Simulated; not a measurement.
# Ge2Sb2Te5: what the fields show

Input

```
crystal:
  lattice:
    - [4.2940644248, 0.0, 0.0]
    - [-2.1470322124, 3.7187688774, 0.0]
    - [0.0, 0.0, 17.101346]
  atoms:
    - { symbol: Te, position: [0.6666666667, 0.3333333333, 0.419892] }
    - { symbol: Te, position: [0.3333333333, 0.6666666667, 0.580108] }
    - { symbol: Te, position: [0.3333333333, 0.6666666667, 0.201542] }
    - { symbol: Te, position: [0.6666666667, 0.3333333333, 0.798458] }
    - { symbol: Te, position: [0.0, 0.0, 0.0] }
    - { symbol: Sb, position: [0.0, 0.0, 0.320068] }
    - { symbol: Sb, position: [0.0, 0.0, 0.679932] }
    - { symbol: Ge, position: [0.6666666667, 0.3333333333, 0.102895] }
    - { symbol: Ge, position: [0.3333333333, 0.6666666667, 0.897105] }
hamiltonian:
  xc: hse06
  pseudopotentials: { kind: paw }
kpoints:
  mp_grid: { grid: [6, 6, 2] }
scf:
  occupations: { method: fermi_dirac, width: 0.05 }
output:
  forces: true
  stress: true
  eigenvalues: true
  write_density: true
  write_potential: true
  elf: true
  volumetric_format: npy
```

Below, planes, directions and counts refer to the conventional cell (a = 4.29 Å, b = 4.29 Å, c = 17.10 Å, α = 90.00°, β = 90.00°, γ = 120.00°).

Space group P-3m1; a cell that goes back to a database of computed crystals (as listed there, or changed since), not necessarily the ambient phase; not relaxed (largest force 0.4 eV/Å).

Level of theory: Kohn-Sham DFT of a periodic cell, HSE06, built-in PAW.

The density is the valence pseudo-density of a PAW calculation; it isn't the true density close to the nuclei.

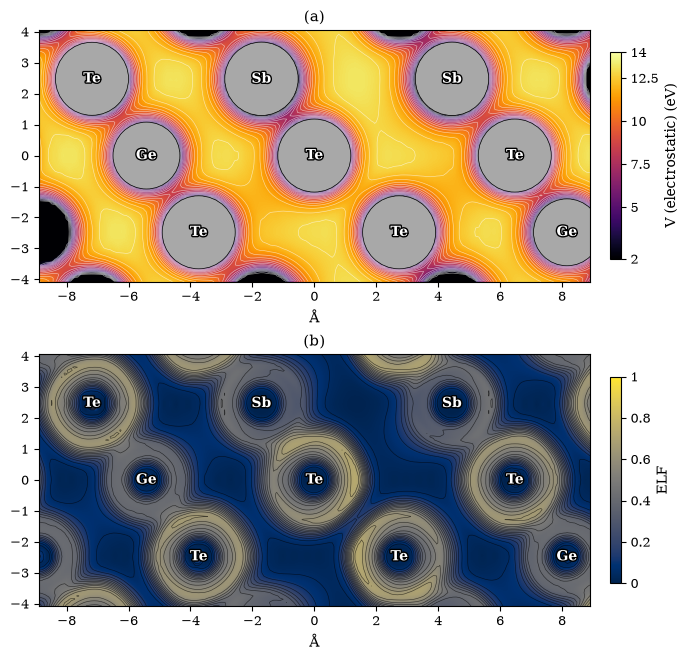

Figure 1. (a) electrostatic potential energy of an electron; (b) ELF on the (110) plane of the conventional cell. Grey discs cover the atomic cores in the potential map.

Describe what can be read from this map.

Atoms in the plane: Te, Sb and Ge.
Ge–Te (3.00 Å): the ELF peaks at about 0.65 in the valence shell of Te, 1.3 Å from its nucleus, and is about 0.55 at the midpoint.
Sb–Te (3.01 Å): the ELF peaks at about 0.70 in the valence shell of Te, 1.3 Å from its nucleus, and is about 0.65 at the midpoint.
Ge–Te (3.04 Å): the ELF peaks at about 0.65 in the valence shell of Te, 1.3 Å from its nucleus, and is about 0.55 at the midpoint.
Sb–Te (3.20 Å): the ELF peaks at about 0.65 in the valence shell of Te, 1.3 Å from its nucleus, and is about 0.45 at the midpoint.
Outside the cores the potential energy rises away from the atoms and is highest about 2.8 Å from the nearest atoms; its zero is arbitrary.

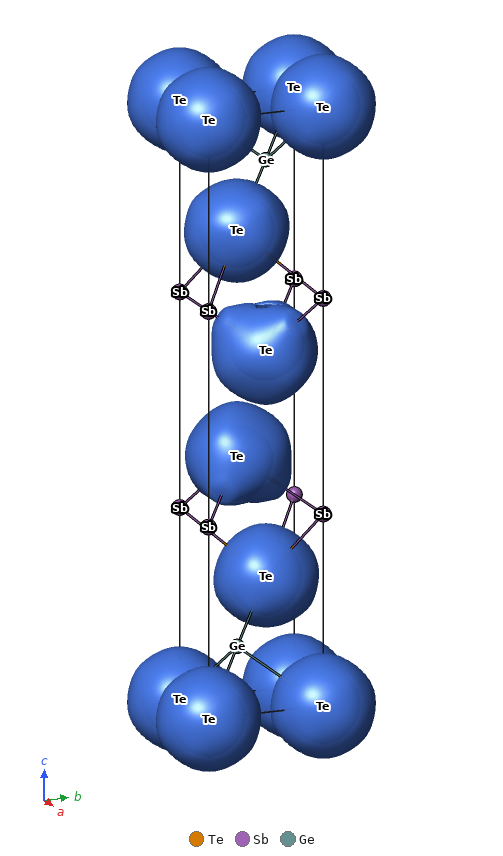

Figure 2. Isosurface of the electron localisation function at 0.55 (blue), seen slightly off an axis. Only the valence region is drawn (cores and ρ < 0.01 e/Å³ removed). Sticks mark near contacts.

What do the ELF domains correspond to?

The ELF exceeds this value in five regions on Te in which the atom's valence shell and bonds are merged, counted in one cell of 9 atoms. Any copies at cell faces, edges or corners count once.

Does the calculation give a band gap?

It is gapped, with a Kohn–Sham gap of 0.48 eV on the k-point mesh, an upper bound to the gap of this method.

The HSE06 single point behind this (9 atoms in its input) took 77 s of wall time on one NVIDIA H100 GPU, with 2 threads of AMD EPYC 7R13 (Zen 3). The host was shared with other jobs. The program was a development build.
